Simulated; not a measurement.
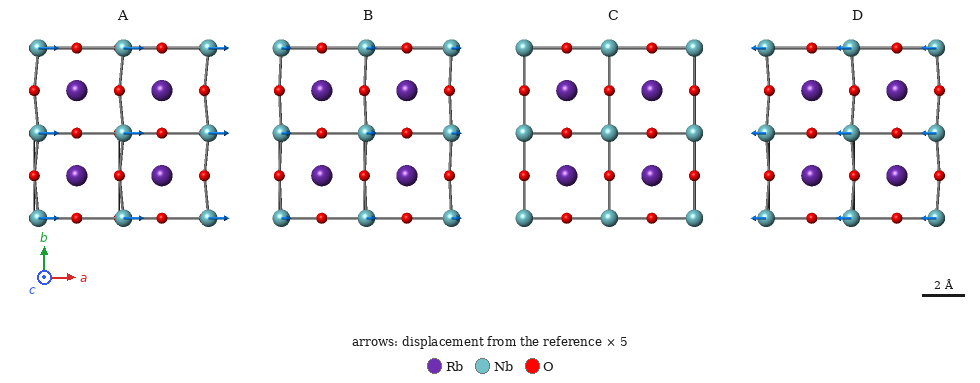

A scan of solid RbNbO$_{3}$ (Pm-3m) along one coordinate. The picture is a ball-and-stick view of the cell of the calculation, repeated 2 × 2 × 2 with one cell outlined, seen along the c axis. Blue arrows: displacements from the reference.

Level of theory: DFT PBE, scalar-relativistic, plane waves, PAW. Set-up: plane-wave cutoff 420 eV; k-point mesh 8 × 8 × 8; occupations gaussian; smearing width 0.05 eV; no spin polarisation. Energies (free energies at the smearing named) are counted from the cell as listed in its source, which wasn't relaxed.

Question: Which coordinate changes from frame to frame?

Answer: The whole Nb sublattice is shifted rigidly, towards the nearest copy of atom 3 (O) at 2.049 Å, all else fixed. In the frames the displacement is −0.20 Å (A), −0.10 Å (B), 0.00 Å (C), 0.15 Å (D). Their energies are −25.6 meV/cell, −24.5 meV/cell, 0.0 meV/cell, −36.8 meV/cell.

Timing: 5 of the runs behind this (PBE single point; inputs of 5 atoms) needed 5 to 16 s of wall time each (median 12 s), on one thread (processor not recorded). The program was a development build.
